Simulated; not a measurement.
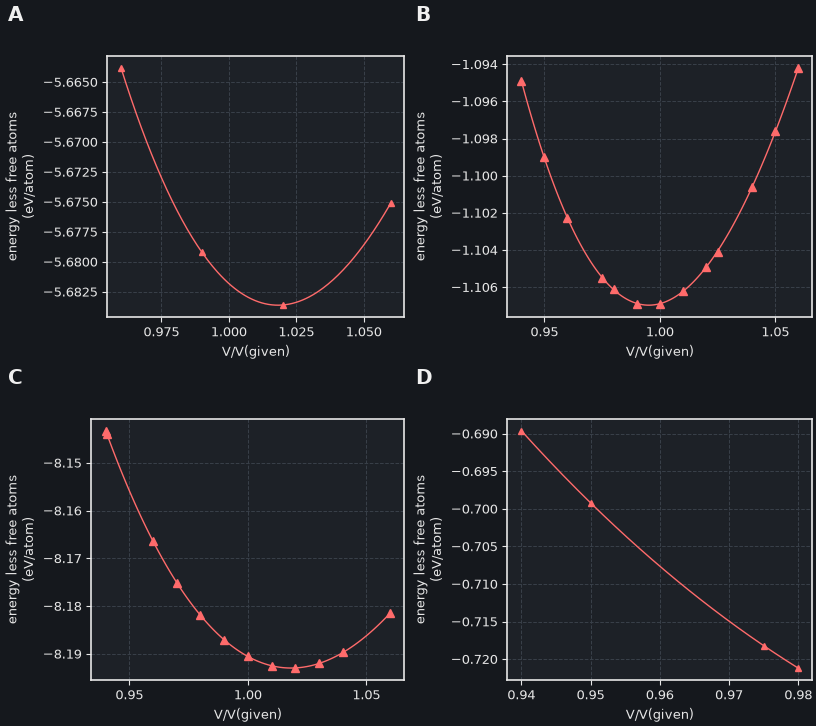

Each panel shows the energy less free atoms against V/V(given) for one of these solids: Cd, P6_3/mmc (No. 194), 21.6 Å³/atom; TiSe₂, P-3m1 (No. 164), 21.7 Å³/atom; YN, Fm-3m (No. 225), 14.5 Å³/atom; Zn, P6_3/mmc (No. 194), 15.2 Å³/atom.

How it was computed, with an electronic-structure code: periodic Kohn-Sham DFT of a crystal at fixed atoms, scaled to the stated factor times the given cell; pressure positive in compression, energy less spherical unpolarised free atoms. Level: PBE.

Which panel belongs to which solid?

A is TiSe₂ (energy less free atoms from −5.6836 eV/atom to −5.6638 eV/atom); B is Zn (energy less free atoms from −1.1069 eV/atom to −1.0942 eV/atom, V0 15.14 Å³/atom, B0 73.4 GPa); C is YN (energy less free atoms from −8.1930 eV/atom to −8.1433 eV/atom, V0 14.76 Å³/atom, B0 159 GPa); D is Cd (energy less free atoms from −0.7212 eV/atom to −0.6896 eV/atom).

For Cd, limits of the calculation: the volumes run don't bracket the minimum of the energy, so any equilibrium value is extrapolated; the atomic fractions, and in a volume scan the shape, are frozen while scaling, which makes layered, chain and framework solids too stiff.

For TiSe₂, limits of the calculation: the atomic fractions, and in a volume scan the shape, are frozen while scaling, which makes layered, chain and framework solids too stiff.

For YN, limits of the calculation: small gap, it may come from the mesh.

For Zn, limits of the calculation: the atomic fractions, and in a volume scan the shape, are frozen while scaling, which makes layered, chain and framework solids too stiff.

Cost: 33 timed runs behind this (inputs of 2 to 3 atoms) took 8 to 82 s of wall time each (median 47 s), on one thread of Arm Neoverse V1 or Arm Neoverse V2. Launch command of the longest: `dft run input.yaml --threads 1 --pin off --max-ram 6144MiB --backend cpu --events-out ev --progress --plain --runs-dir out`. The hosts were shared, and the program was a development build.
